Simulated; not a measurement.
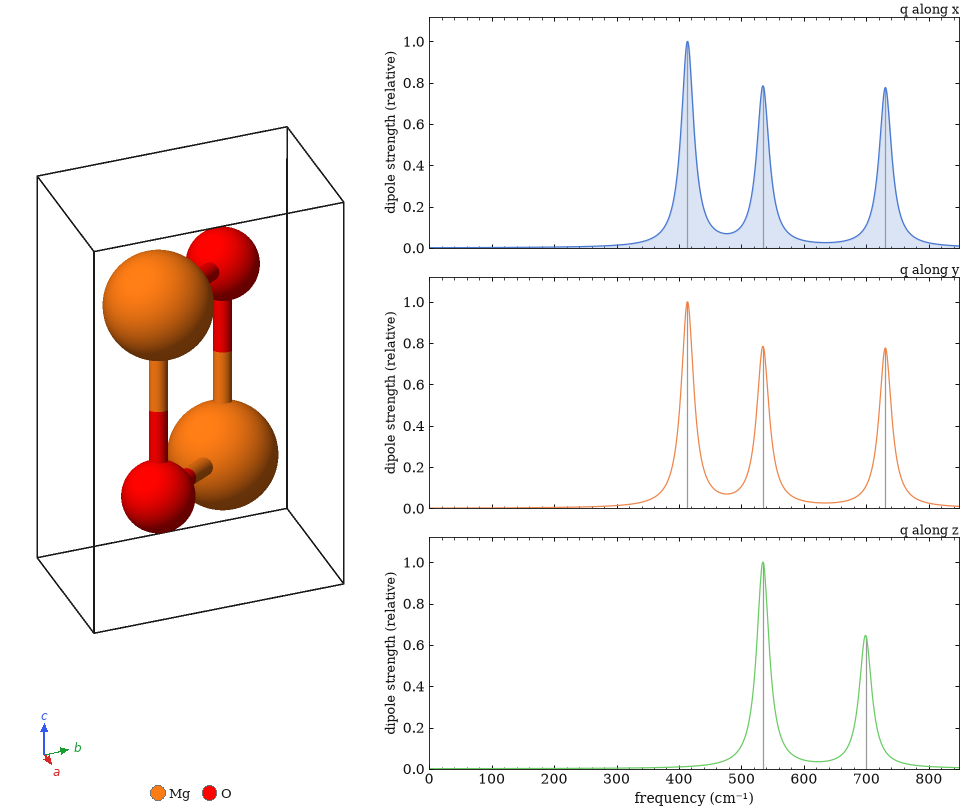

Calculation: optical phonons of an insulator on the approach to the zone centre along x, y and z with the field of polar modes, imaginary frequencies are negative; plane waves with PAW datasets. Level: PBEsol, no spin polarisation.

- wave cutoff: 420 eV
- k mesh: 12×12×6
- occupations: fixed
- pressure: 7 GPa

The given structure:
```
CELL_PARAMETERS angstrom
3.43531 0.00000 0.00000
-1.71765 2.97506 0.00000
0.00000 0.00000 4.13259
ATOMIC_POSITIONS crystal
Mg 0.66667 0.33333 0.75000
Mg 0.33333 0.66667 0.25000
O 0.66667 0.33333 0.25000
O 0.33333 0.66667 0.75000
```

Figure. Polar optical modes, transverse and longitudinal, for each direction of approach to the zone centre for MgO, space group P6_3/mmc (No. 194). Lines are broadened by Lorentzians of 24 cm⁻¹ full width; each panel is scaled to its strongest line. The conventional cell is drawn beside the plot.

Along x the polar lines lie at 413.6, 534.4, 730.4 cm⁻¹; along y the polar lines lie at 413.6, 534.4, 730.4 cm⁻¹; along z the polar lines lie at 534.4, 698.6 cm⁻¹ (lines above 2 % of the strongest).

Run time: the PBEsol phonon run behind this took 3.7 min of wall time on one thread of Arm Neoverse V1, with a peak memory of 1.2 GiB. Command: `dft run input.yaml --threads 1 --pin off --max-ram 3072MiB --backend cpu --events-out ev --progress --plain --runs-dir out`. The host was shared, so the time is rough. The program was a development build.
